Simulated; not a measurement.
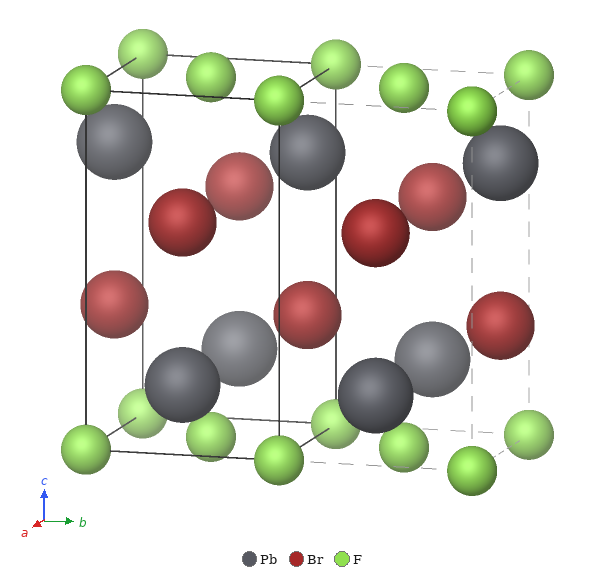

Drawn in the spheres-only manner and seen slightly off an axis. A block of 1×2×1 cells is shown, with one conventional unit cell in solid outline.

PbBrF, space group P4/nmm (No. 129), a = 4.19 Å, b = 4.19 Å, c = 7.62 Å, α = 90.00°, β = 90.00°, γ = 90.00°.

The calculation used DFT PBE+D3(BJ), scalar-relativistic, plane waves, PAW, with a kinetic-energy cutoff of 420 eV, a 6×6×4 k-point mesh, Gaussian smearing of 0.02 eV, no spin polarisation.

Is the electronic structure metallic or gapped?

Answer. A semiconductor at this level, with a gap of 2.63 eV on the k-mesh (the true edges may lie between mesh points, so the gap can be somewhat smaller).

Origin of the cell: a structure as deposited in the Crystallography Open Database. The structure drawn was relaxed with DFT PBE+D3(BJ), scalar-relativistic, plane waves, PAW.

Time and hardware: a run of the PBE+D3(BJ) cell relaxation behind this (6 atoms in its input) took 34 s (wall time) on 2 threads of Arm Neoverse N1, with a peak memory of 0.46 GiB. The host was shared, so the time is rough. The program was a development build.
